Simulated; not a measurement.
InAs (space group Fm-3m, No. 225): the input geometry of an electronic-structure calculation (not necessarily at equilibrium).

```xyz
8
Lattice="5.7546 0.0000 0.0000 0.0000 5.7546 0.0000 0.0000 0.0000 5.7546" Properties=species:S:1:pos:R:3 pbc="T T T"
In    2.8773    0.0000    0.0000
As    0.0000    0.0000    0.0000
In    2.8773    2.8773    2.8773
As    0.0000    2.8773    2.8773
In    0.0000    0.0000    2.8773
As    2.8773    0.0000    2.8773
In    0.0000    2.8773    0.0000
As    2.8773    2.8773    0.0000
```

Describe how the polyhedra about In are linked (bonds: As–In below 3.2 Å).

In: InAs6 octahedron, sharing corners with six neighbours and edges with twelve neighbours.

They form a three-dimensional framework of corner- and edge-sharing octahedra.

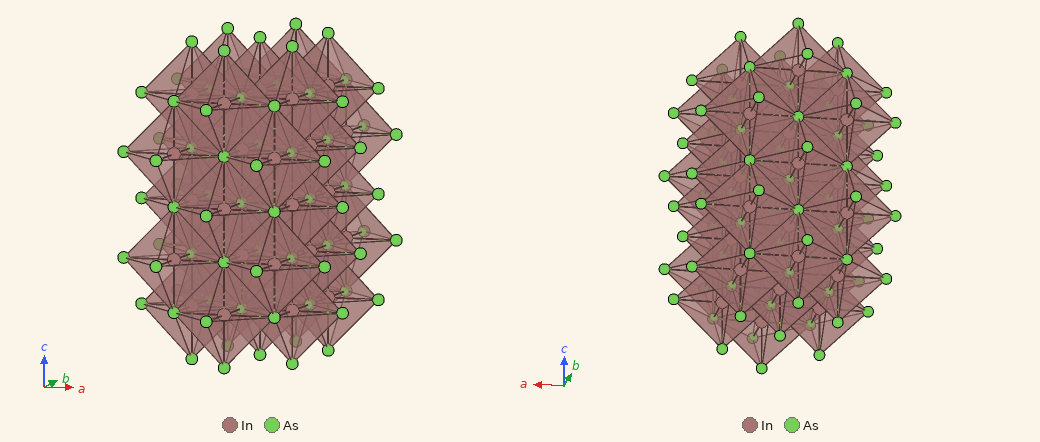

Polyhedra are drawn about In (bonds: As–In below 3.2 Å); other atoms are plain spheres. Two views of the same piece.

The PBEsol single point behind this (2 atoms in its input) took 12 s of wall time on one thread (processor not recorded). The program was a development build.
